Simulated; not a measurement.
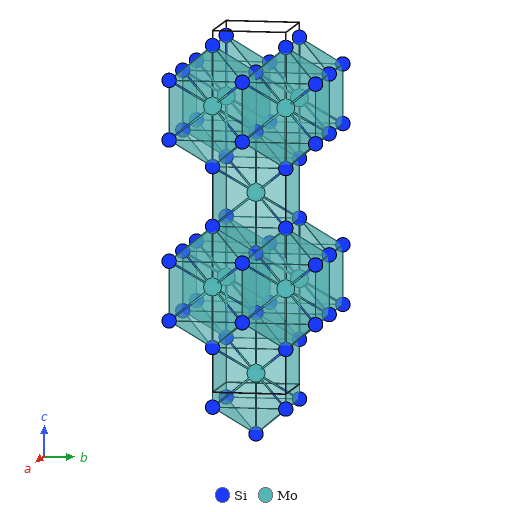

System: Si₂Mo, space group I4/mmm (No. 139). The picture shows the cell.

The given structure:
```xyz
12
Lattice="-3.1901 0.0000 0.0000 0.0000 -3.1901 0.0000 0.0000 0.0000 15.6428" Properties=species:S:1:pos:R:3 pbc="T T T"
Si    0.0000    0.0000   14.9980
Si   -1.5950   -1.5950   11.0873
Si    0.0000    0.0000    7.1766
Si   -1.5950   -1.5950    3.2659
Si    0.0000    0.0000    1.9353
Si   -1.5950   -1.5950   13.6674
Si    0.0000    0.0000    9.7567
Si   -1.5950   -1.5950    5.8460
Mo   -1.5950   -1.5950    8.4666
Mo   -3.1901   -3.1901    4.5560
Mo   -1.5950   -1.5950    0.6453
Mo   -3.1901   -3.1901   12.3773
```

How it was computed, with an electronic-structure code: rigid opening of a crystal across a plane by lengthening cell vector c along the normal, one cut a cell, unrelaxed, by plane-wave density functional theory with PAW datasets, free energies less that of the undisturbed cell; scalar-relativistic. Level: PBEsol, no spin polarisation.

- wave cutoff: 420 eV
- k mesh: 15×15×3
- occupations: Gaussian
- smearing width: 0.15 eV
- k shift: (0, 0, 0) (mesh steps)
- start: relaxed
- height of the cut: 0 (fraction of cell vector c)

What does the calculation give for the separation energy and traction against opening? The opening takes the values −0.30, −0.15, 0.00, 0.25, 0.50, 0.75, 1.00, 1.50, 2.00, 3.00, 4.50, 6.00 Å.

The energy levels off at about 7810 mJ/m², the work of separating the two rigid halves, or 3900 mJ/m² for each new face on average. The energy rises on both sides of the starting structure, which is therefore the lowest of these points. The separation energy is 1465.5 mJ/m² at opening −0.30 Å and 7807.1 mJ/m² at 6.00 Å; the lowest computed point is at opening 0.00 Å (0.0 mJ/m²). The traction goes from −113 GPa at opening −0.30 Å to 0 GPa at 6.00 Å, not monotonically, with a high of 52 GPa at 0.50 Å. The greatest sampled traction is 52 GPa.

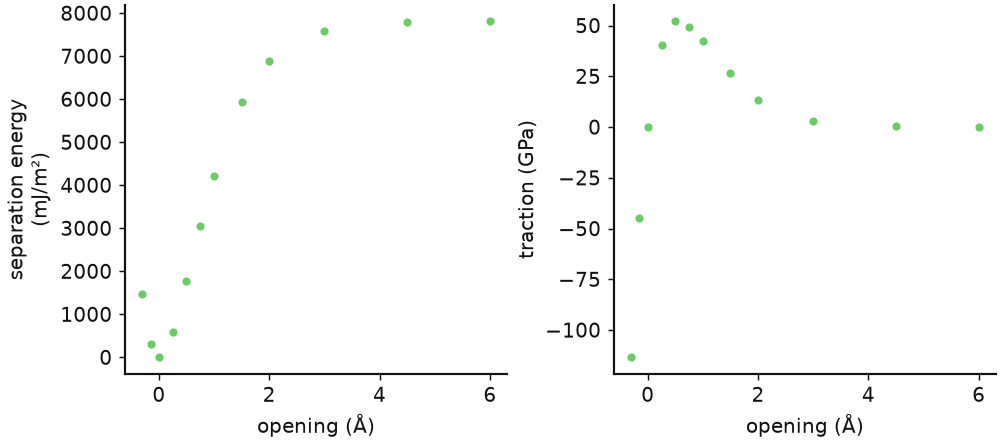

Run times: 12 of the runs behind this (PBEsol single point; inputs of 12 atoms) took 22 to 59 s of wall time each (median 31 s), on 2 threads of Intel Xeon at 2.7 GHz. Launch command: `dft run input.yaml --threads 2 --pin off --max-ram 5120MiB --backend cpu --events-out ev --progress --plain --runs-dir out`. The hosts were shared with other jobs. The program was a development build.
